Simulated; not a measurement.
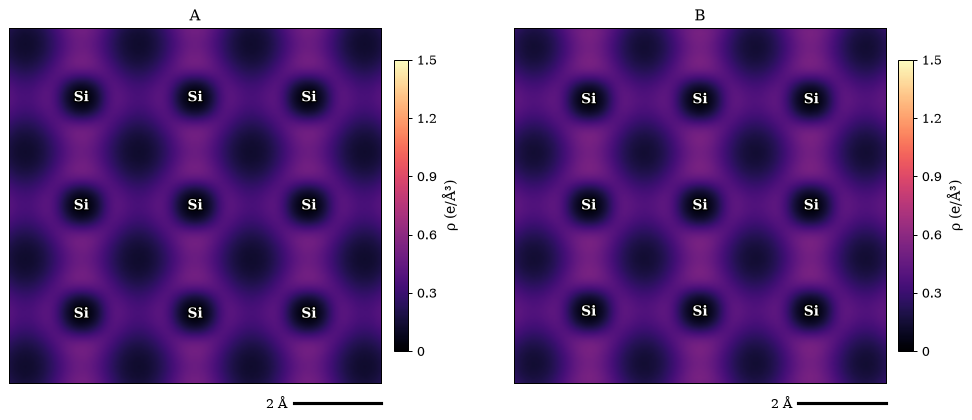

Si. The valence electron density of two cells that differ in size, on the (010) plane of each (indices in the axes of the calculation cell), at one length scale and on one colour scale; one has 13.6 and the other 14.5 Å³ an atom.

Level of theory: DFT r2SCAN, scalar-relativistic, plane waves, PAW.

The density is the valence pseudo-density of a PAW calculation; it isn't the true density close to the nuclei.

The larger cell:

```
Si
1.0
     2.60038    0.00000    0.00000
    -1.30019    2.25199    0.00000
     0.00000    0.00000    2.47253
Si
1
Direct
  0.00000 0.00000 0.00000
```

The smaller cell: a = 2.543 Å, b = 2.543 Å, c = 2.426 Å, α = 90.00°, β = 90.00°, γ = 120.00°.

### Which panel shows the smaller cell, and what does the compression change?

Panel B is the smaller cell, by 6 % in volume. From the larger cell to the smaller, the shortest Si–Si contact goes from 2.47 to 2.43 Å, and the density at its midpoint from 0.47 to 0.5 e/Å³; the pressure goes from 3.6 to 13 GPa.

Timing: of two timed runs behind this (r2SCAN fixed-volume relaxation), the shorter needed 17 s of wall time and the longer 22 s, on one thread of Intel Xeon at 2.7 GHz. The hosts were shared with other jobs. The program was a development build.
